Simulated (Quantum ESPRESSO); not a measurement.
**Ga: single-point calculation (part 1 of 2)**

Ga (2 atoms in the cell), computed with Kohn-Sham DFT of a periodic cell, r2SCAN, SG15 PBE 1.2, no spin polarisation (Quantum ESPRESSO 7.5).

The structure derives from an entry of the Crystallography Open Database.

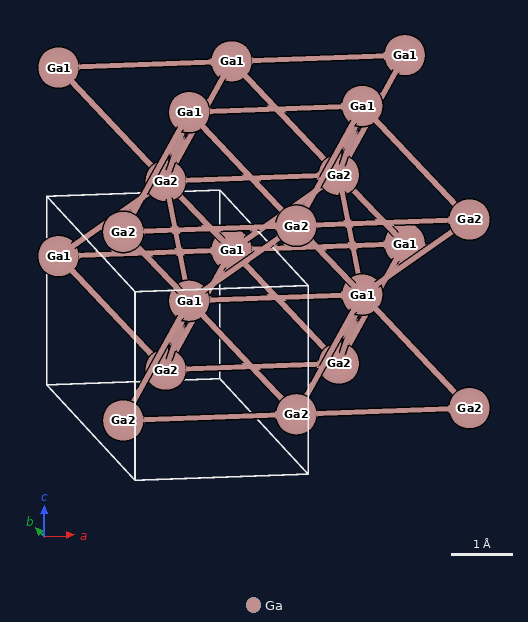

Figure 1. The structure as given in the input (ball-and-stick view of the cell 2 times as large as that of the calculation, set on its symmetry axes, repeated 2 × 1 × 2, seen slightly off an axis; atoms are numbered from 1 in the order of the input).

**Results in brief**

| quantity | value |
| --- | --- |
| outcome | converged |
| space group (tolerance 0.01 Å) | Cmcm (63) |
| electrons treated | 26 |
| free energy | −3540.0433 eV |
| Fermi energy | 10.725 eV |
| gap on the k-point mesh | none (metallic) |
| pressure | −3.17 GPa |
| largest force (length of the vector) | 0.431 eV/Å |
| hardware | 2 threads of Intel Xeon (Sapphire Rapids), 64 GiB of memory available, shared host |
| wall time | 3.5 min (CPU time 7.1 min) |
| peak memory | 0.3 GiB |

**Notes**

Further notes kept with the run: potentials made for another functional. Notes on the run: negative rho. Points of doubt noted for this run: coarse mesh; potentials made for another functional. The k-point mesh may be coarse for a cell of this size, so the results may not be converged.

**Input**
```
&CONTROL
  calculation = 'scf'
  prefix = 'pwscf'
  outdir = './tmp'
  pseudo_dir = './pseudo'
  tprnfor = .true.
  tstress = .true.
  disk_io = 'nowf'
/
&SYSTEM
  ibrav = 0
  nat = 2
  ntyp = 1
  ecutwfc = 88
  nbnd = 20
  input_dft = 'r2scan'
  occupations = 'smearing'
  smearing = 'fd'
  degauss = 0.00367493
  nosym = .true.
  nr1 = 60
  nr2 = 60
  nr3 = 40
/
&ELECTRONS
  conv_thr = 1d-08
  electron_maxstep = 120
  mixing_beta = 0.5
/
ATOMIC_SPECIES
Ga    69.7230 Ga_ONCV_PBE-1.2.upf
CELL_PARAMETERS angstrom
   1.4500000000   -4.0650000000    0.0000000000
   1.4500000000    4.0650000000    0.0000000000
   0.0000000000    0.0000000000    3.1700000000
ATOMIC_POSITIONS crystal
Ga     0.1330000000    0.8670000000    0.7500000000
Ga     0.8670000000    0.1330000000    0.2500000000
K_POINTS automatic
6 6 4 0 0 0
```

Command:
```bash
OMP_NUM_THREADS=1 mpirun -n 2 pw.x -nk 2 -in pw.in > pw.out
```

**What the program printed**
```
This program is part of the open-source Quantum ESPRESSO suite
     for quantum simulation of materials; please cite
         "P. Giannozzi et al., J. Phys.:Condens. Matter 21 395502 (2009);
         "P. Giannozzi et al., J. Phys.:Condens. Matter 29 465901 (2017);
         "P. Giannozzi et al., J. Chem. Phys. 152 154105 (2020);
          URL
     in publications or presentations arising from this work. More details at

     IMPORTANT: XC functional enforced from input :
     Exchange-correlation= R2SCAN
                           (   0   0   0   0   0 497 498)
     Any further DFT definition will be discarded
     Please, verify this is what you really want

     K-points division:     npool     =       2
     Subspace diagonalization in iterative solution of the eigenvalue problem:
     a serial algorithm will be used

     G-vector sticks info
     --------------------
     sticks:   dense  smooth     PW     G-vecs:    dense   smooth      PW
     Sum        1185    1185    379                28083    28083    5155

     Using Slab Decomposition

     bravais-lattice index     =            0
     lattice parameter (alat)  =       8.1558  a.u.
     unit-cell volume          =     252.1822 (a.u.)^3
     number of atoms/cell      =            2
     number of atomic types    =            1
     number of electrons       =        26.00
     number of Kohn-Sham states=           20
     kinetic-energy cutoff     =      88.0000  Ry
     charge density cutoff     =     352.0000  Ry
     scf convergence threshold =      1.0E-08
     mixing beta               =       0.5000
     number of iterations used =            8  plain     mixing
     Exchange-correlation= R2SCAN
                           (   0   0   0   0   0 497 498)

     celldm(1)=   8.155810  celldm(2)=   0.000000  celldm(3)=   0.000000
     celldm(4)=   0.000000  celldm(5)=   0.000000  celldm(6)=   0.000000

     crystal axes: (cart. coord. in units of alat)
               a(1) = (   0.335969  -0.941873   0.000000 )
               a(2) = (   0.335969   0.941873   0.000000 )
               a(3) = (   0.000000   0.000000   0.734499 )

     reciprocal axes: (cart. coord. in units 2 pi/alat)
               b(1) = (  1.488231 -0.530857  0.000000 )
               b(2) = (  1.488231  0.530857 -0.000000 )
               b(3) = ( -0.000000  0.000000  1.361473 )

     PseudoPot. # 1 for Ga read from file:
     Ga_ONCV_PBE-1.2.upf
     Pseudo is Norm-conserving, Zval = 13.0
     Generated using ONCVPSP code by D. R. Hamann
     Using radial grid of  602 points,  6 beta functions with:
                l(1) =   0
                l(2) =   0
                l(3) =   1
                l(4) =   1
                l(5) =   2
                l(6) =   2

     atomic species   valence    mass     pseudopotential
     Ga               13.00    69.72300     Ga( 1.00)

     No symmetry found

   Cartesian axes

     site n.     atom                  positions (alat units)
         1        Ga     tau(   1) = (   0.3359694   0.6913347   0.5508740  )
         2        Ga     tau(   2) = (   0.3359694  -0.6913347   0.1836247  )

     number of k points=    76  Fermi-Dirac smearing, width (Ry)=  0.0037
                       cart. coord. in units 2pi/alat
        k(    1) = (   0.0000000   0.0000000   0.0000000), wk =   0.0138889
        k(    2) = (   0.0000000   0.0000000   0.3403682), wk =   0.0277778
        k(    3) = (   0.0000000   0.0000000  -0.6807364), wk =   0.0138889
        k(    4) = (   0.2480384   0.0884762   0.0000000), wk =   0.0277778
        k(    5) = (   0.2480384   0.0884762   0.3403682), wk =   0.0277778
        k(    6) = (   0.2480384   0.0884762  -0.6807364), wk =   0.0277778
        k(    7) = (   0.2480384   0.0884762  -0.3403682), wk =   0.0277778
        k(    8) = (   0.4960769   0.1769524   0.0000000), wk =   0.0277778
        k(    9) = (   0.4960769   0.1769524   0.3403682), wk =   0.0277778
        k(   10) = (   0.4960769   0.1769524  -0.6807364), wk =   0.0277778
        k(   11) = (   0.4960769   0.1769524  -0.3403682), wk =   0.0277778
        k(   12) = (  -0.7441153  -0.2654286   0.0000000), wk =   0.0138889
        k(   13) = (  -0.7441153  -0.2654286   0.3403682), wk =   0.0277778
        k(   14) = (  -0.7441153  -0.2654286  -0.6807364), wk =   0.0138889
        k(   15) = (   0.2480384  -0.0884762   0.0000000), wk =   0.0277778
        k(   16) = (   0.2480384  -0.0884762   0.3403682), wk =   0.0277778
        k(   17) = (   0.2480384  -0.0884762  -0.6807364), wk =   0.0277778
        k(   18) = (   0.2480384  -0.0884762  -0.3403682), wk =   0.0277778
        k(   19) = (   0.4960769   0.0000000   0.0000000), wk =   0.0277778
        k(   20) = (   0.4960769   0.0000000   0.3403682), wk =   0.0277778
        k(   21) = (   0.4960769   0.0000000  -0.6807364), wk =   0.0277778
        k(   22) = (   0.4960769   0.0000000  -0.3403682), wk =   0.0277778
        k(   23) = (   0.7441153   0.0884762   0.0000000), wk =   0.0277778
        k(   24) = (   0.7441153   0.0884762   0.3403682), wk =   0.0277778
        k(   25) = (   0.7441153   0.0884762  -0.6807364), wk =   0.0277778
        k(   26) = (   0.7441153   0.0884762  -0.3403682), wk =   0.0277778
        k(   27) = (  -0.4960769  -0.3539048   0.0000000), wk =   0.0277778
        k(   28) = (  -0.4960769  -0.3539048   0.3403682), wk =   0.0277778
        k(   29) = (  -0.4960769  -0.3539048  -0.6807364), wk =   0.0277778
        k(   30) = (  -0.4960769  -0.3539048  -0.3403682), wk =   0.0277778
        k(   31) = (  -0.2480384  -0.2654286   0.0000000), wk =   0.0277778
        k(   32) = (  -0.2480384  -0.2654286   0.3403682), wk =   0.0277778
        k(   33) = (  -0.2480384  -0.2654286  -0.6807364), wk =   0.0277778
        k(   34) = (  -0.2480384  -0.2654286  -0.3403682), wk =   0.0277778
        k(   35) = (   0.0000000  -0.1769524   0.0000000), wk =   0.0277778
        k(   36) = (   0.0000000  -0.1769524   0.3403682), wk =   0.0277778
        k(   37) = (   0.0000000  -0.1769524  -0.6807364), wk =   0.0277778
        k(   38) = (   0.0000000  -0.1769524  -0.3403682), wk =   0.0277778
        k(   39) = (   0.4960769  -0.1769524   0.0000000), wk =   0.0277778
        k(   40) = (   0.4960769  -0.1769524   0.3403682), wk =   0.0277778
        k(   41) = (   0.4960769  -0.1769524  -0.6807364), wk =   0.0277778
        k(   42) = (   0.4960769  -0.1769524  -0.3403682), wk =   0.0277778
        k(   43) = (   0.7441153  -0.0884762   0.0000000), wk =   0.0277778
        k(   44) = (   0.7441153  -0.0884762   0.3403682), wk =   0.0277778
        k(   45) = (   0.7441153  -0.0884762  -0.6807364), wk =   0.0277778
        k(   46) = (   0.7441153  -0.0884762  -0.3403682), wk =   0.0277778
        k(   47) = (   0.9921538   0.0000000   0.0000000), wk =   0.0277778
        k(   48) = (   0.9921538   0.0000000   0.3403682), wk =   0.0277778
        k(   49) = (   0.9921538   0.0000000  -0.6807364), wk =   0.0277778
        k(   50) = (   0.9921538   0.0000000  -0.3403682), wk =   0.0277778
        k(   51) = (  -0.2480384  -0.4423810   0.0000000), wk =   0.0277778
        k(   52) = (  -0.2480384  -0.4423810   0.3403682), wk =   0.0277778
        k(   53) = (  -0.2480384  -0.4423810  -0.6807364), wk =   0.0277778
        k(   54) = (  -0.2480384  -0.4423810  -0.3403682), wk =   0.0277778
        k(   55) = (  -0.0000000  -0.3539048   0.0000000), wk =   0.0277778
        k(   56) = (  -0.0000000  -0.3539048   0.3403682), wk =   0.0277778
        k(   57) = (  -0.0000000  -0.3539048  -0.6807364), wk =   0.0277778
        k(   58) = (  -0.0000000  -0.3539048  -0.3403682), wk =   0.0277778
        k(   59) = (   0.2480384  -0.2654286   0.0000000), wk =   0.0277778
        k(   60) = (   0.2480384  -0.2654286   0.3403682), wk =   0.0277778
        k(   61) = (   0.2480384  -0.2654286  -0.6807364), wk =   0.0277778
        k(   62) = (   0.2480384  -0.2654286  -0.3403682), wk =   0.0277778
        k(   63) = (  -0.7441153   0.2654286   0.0000000), wk =   0.0138889
        k(   64) = (  -0.7441153   0.2654286   0.3403682), wk =   0.0277778
        k(   65) = (  -0.7441153   0.2654286  -0.6807364), wk =   0.0138889
        k(   66) = (  -0.4960769   0.3539048   0.0000000), wk =   0.0277778
        k(   67) = (  -0.4960769   0.3539048   0.3403682), wk =   0.0277778
        k(   68) = (  -0.4960769   0.3539048  -0.6807364), wk =   0.0277778
        k(   69) = (  -0.4960769   0.3539048  -0.3403682), wk =   0.0277778
        k(   70) = (  -0.2480384   0.4423810   0.0000000), wk =   0.0277778
        k(   71) = (  -0.2480384   0.4423810   0.3403682), wk =   0.0277778
        k(   72) = (  -0.2480384   0.4423810  -0.6807364), wk =   0.0277778
        k(   73) = (  -0.2480384   0.4423810  -0.3403682), wk =   0.0277778
        k(   74) = (  -1.4882307   0.0000000   0.0000000), wk =   0.0138889
        k(   75) = (  -1.4882307   0.0000000   0.3403682), wk =   0.0277778
        k(   76) = (  -1.4882307   0.0000000  -0.6807364), wk =   0.0138889

     Dense  grid:    28083 G-vectors     FFT dimensions: (  60,  60,  40)

     WARNING: libxc functional with ID  497 depends
      on external parameters: check the user_guide of
      QE if you need to modify them or to check their
      default values.

     WARNING: libxc functional with ID  498 depends
      on external parameters: check the user_guide of
      QE if you need to modify them or to check their
      default values.

     Initial potential from superposition of free atoms

     starting charge      25.8483, renormalised to      26.0000
     Starting wfcs are random

     Self-consistent Calculation

     iteration #  1     ecut=    88.00 Ry     beta= 0.50
     Davidson diagonalization with overlap
     ethr =  1.00E-02,  avg # of iterations = 10.4

     total energy              =    -259.88443592 Ry
     estimated scf accuracy    <     338.90150306 Ry

     iteration #  2     ecut=    88.00 Ry     beta= 0.50
     Davidson diagonalization with overlap
     ethr =  1.00E-02,  avg # of iterations =  1.0

     negative rho (up,down):  6.144E-07 0.000E+00

     total energy              =    -260.16502870 Ry
     estimated scf accuracy    <     116.21495315 Ry

     iteration #  3     ecut=    88.00 Ry     beta= 0.50
     Davidson diagonalization with overlap
     ethr =  1.00E-02,  avg # of iterations =  1.0

     total energy              =    -260.18710248 Ry
     estimated scf accuracy    <       3.81008309 Ry

     iteration #  4     ecut=    88.00 Ry     beta= 0.50
     Davidson diagonalization with overlap
     ethr =  1.00E-02,  avg # of iterations =  1.0

     total energy              =    -260.18828445 Ry
     estimated scf accuracy    <       0.02935963 Ry

     iteration #  5     ecut=    88.00 Ry     beta= 0.50
     Davidson diagonalization with overlap
     ethr =  1.13E-04,  avg # of iterations =  2.7

     negative rho (up,down):  6.860E-08 0.000E+00

     total energy              =    -260.18841067 Ry
     estimated scf accuracy    <       0.02753730 Ry

     iteration #  6     ecut=    88.00 Ry     beta= 0.50
     Davidson diagonalization with overlap
     ethr =  1.06E-04,  avg # of iterations =  1.1

     total energy              =    -260.18833082 Ry
     estimated scf accuracy    <       0.05172063 Ry

     iteration #  7     ecut=    88.00 Ry     beta= 0.50
     Davidson diagonalization with overlap
     ethr =  1.06E-04,  avg # of iterations =  1.0

     total energy              =    -260.18838152 Ry
     estimated scf accuracy    <       0.00097182 Ry

     iteration #  8     ecut=    88.00 Ry     beta= 0.50
     Davidson diagonalization with overlap
     ethr =  3.74E-06,  avg # of iterations =  3.0

     total energy              =    -260.18838519 Ry
     estimated scf accuracy    <       0.00044563 Ry

     iteration #  9     ecut=    88.00 Ry     beta= 0.50
     Davidson diagonalization with overlap
     ethr =  1.71E-06,  avg # of iterations =  1.1

     total energy              =    -260.18838544 Ry
     estimated scf accuracy    <       0.00030257 Ry

     iteration # 10     ecut=    88.00 Ry     beta= 0.50
     Davidson diagonalization with overlap
     ethr =  1.16E-06,  avg # of iterations =  1.0

     total energy              =    -260.18838554 Ry
     estimated scf accuracy    <       0.00009878 Ry

     iteration # 11     ecut=    88.00 Ry     beta= 0.50
     Davidson diagonalization with overlap
     ethr =  3.80E-07,  avg # of iterations =  1.0

     total energy              =    -260.18838539 Ry
     estimated scf accuracy    <       0.00005597 Ry

     iteration # 12     ecut=    88.00 Ry     beta= 0.50
     Davidson diagonalization with overlap
     ethr =  2.15E-07,  avg # of iterations =  1.0

     total energy              =    -260.18838546 Ry
     estimated scf accuracy    <       0.00000110 Ry

     iteration # 13     ecut=    88.00 Ry     beta= 0.50
     Davidson diagonalization with overlap
     ethr =  4.24E-09,  avg # of iterations =  1.0

     total energy              =    -260.18838546 Ry
     estimated scf accuracy    <       0.00000001 Ry

     iteration # 14     ecut=    88.00 Ry     beta= 0.50
     Davidson diagonalization with overlap
     ethr =  4.53E-11,  avg # of iterations =  1.6

     End of self-consistent calculation

          k = 0.0000 0.0000 0.0000 (  3503 PWs)   bands (ev):

    -4.1613  -4.1335  -4.0495  -4.0450  -3.8230  -3.7934  -3.7733  -3.7559
    -3.7444  -3.5798  -0.9356   8.4240   9.2615  13.8712  18.1459  19.1151
    20.0259  21.9612  22.6197  23.5431

          k = 0.0000 0.0000 0.3404 (  3502 PWs)   bands (ev):

    -4.1638  -4.0548  -4.0452  -3.9616  -3.8927  -3.8908  -3.7664  -3.6941
    -3.6931  -3.6764   0.0679   7.7065   9.5954  11.1991  17.9766  18.0810
    19.9905  20.7965  23.5798  24.7360

          k = 0.0000 0.0000-0.6807 (  3538 PWs)   bands (ev):

    -4.1239  -4.1239  -3.9397  -3.9397  -3.8713  -3.8713  -3.8128  -3.8128
    -3.6638  -3.6638   3.0909   3.0909  12.8242  12.8242  13.6168  13.6168
    21.6413  21.6413  26.0455  26.0455

          k = 0.2480 0.0885 0.0000 (  3503 PWs)   bands (ev):

    -4.1330  -4.1148  -4.0278  -3.9518  -3.8544  -3.8314  -3.7966  -3.7676
    -3.7657  -3.5904  -0.3372   7.7413  10.9473  14.4407  14.4887  16.4777
    18.6908  22.4267  23.7581  27.2416

          k = 0.2480 0.0885 0.3404 (  3513 PWs)   bands (ev):

    -4.1409  -4.0214  -4.0133  -3.9425  -3.9286  -3.8760  -3.7645  -3.7544
    -3.7210  -3.6498   0.6661   7.9954   9.5013  12.5924  15.3750  16.6731
    17.7241  20.0987  23.9297  25.0758

          k = 0.2480 0.0885-0.6807 (  3512 PWs)   bands (ev):

    -4.1080  -4.1080  -3.9556  -3.9556  -3.8544  -3.8544  -3.8042  -3.8042
    -3.6744  -3.6744   3.6787   3.6787  12.0920  12.0920  15.2699  15.2699
    17.8283  17.8283  21.7607  21.7607

          k = 0.2480 0.0885-0.3404 (  3513 PWs)   bands (ev):

    -4.1409  -4.0214  -4.0133  -3.9425  -3.9286  -3.8760  -3.7645  -3.7544
    -3.7210  -3.6498   0.6661   7.9954   9.5013  12.5924  15.3750  16.6731
    17.7241  20.0987  23.9297  25.0758

          k = 0.4961 0.1770 0.0000 (  3508 PWs)   bands (ev):

    -4.0817  -4.0790  -3.9924  -3.9679  -3.9134  -3.8080  -3.7960  -3.7926
    -3.7332  -3.6196   1.4571   7.4452   9.6375  12.1002  14.8639  16.1951
    20.2876  21.8959  23.5155  25.2610

          k = 0.4961 0.1770 0.3404 (  3514 PWs)   bands (ev):

    -4.1299  -4.0283  -4.0042  -3.9552  -3.8976  -3.8492  -3.7944  -3.7574
    -3.7092  -3.6312   2.4475   8.3508  10.0631  11.1830  13.1832  15.8563
    16.6319  20.0236  21.0227  24.3001

          k = 0.4961 0.1770-0.6807 (  3528 PWs)   bands (ev):

    -4.1194  -4.1194  -4.0063  -4.0063  -3.8174  -3.8174  -3.7536  -3.7536
    -3.6671  -3.6671   5.4154   5.4154  11.6355  11.6355  13.3393  13.3393
    16.5777  16.5777  20.1001  20.1001

          k = 0.4961 0.1770-0.3404 (  3514 PWs)   bands (ev):

    -4.1299  -4.0283  -4.0042  -3.9552  -3.8976  -3.8492  -3.7944  -3.7574
    -3.7092  -3.6312   2.4475   8.3508  10.0631  11.1830  13.1832  15.8563
    16.6319  20.0236  21.0227  24.3001

          k =-0.7441-0.2654 0.0000 (  3508 PWs)   bands (ev):

    -4.0822  -4.0611  -3.9860  -3.9832  -3.9590  -3.8261  -3.7984  -3.7760
    -3.6456  -3.6403   3.7960   5.2406   8.9782  10.5684  17.6259  17.8338
    20.2829  20.6572  22.7541  23.6535

          k =-0.7441-0.2654 0.3404 (  3526 PWs)   bands (ev):

    -4.1473  -4.0481  -3.9919  -3.9606  -3.9059  -3.8347  -3.8278  -3.7628
    -3.6250  -3.6229   4.7320   6.2817   9.9764  11.0245  13.1561  14.3142
    18.7941  18.8486  21.3043  21.6025

          k =-0.7441-0.2654-0.6807 (  3516 PWs)   bands (ev):

    -4.1140  -4.1140  -4.0645  -4.0645  -3.8043  -3.8043  -3.7317  -3.7317
    -3.6316  -3.6316   7.6061   7.6061   9.2352   9.2352  12.8202  12.8202
    15.5848  15.5848  22.6906  22.6906

          k = 0.2480-0.0885 0.0000 (  3503 PWs)   bands (ev):
```
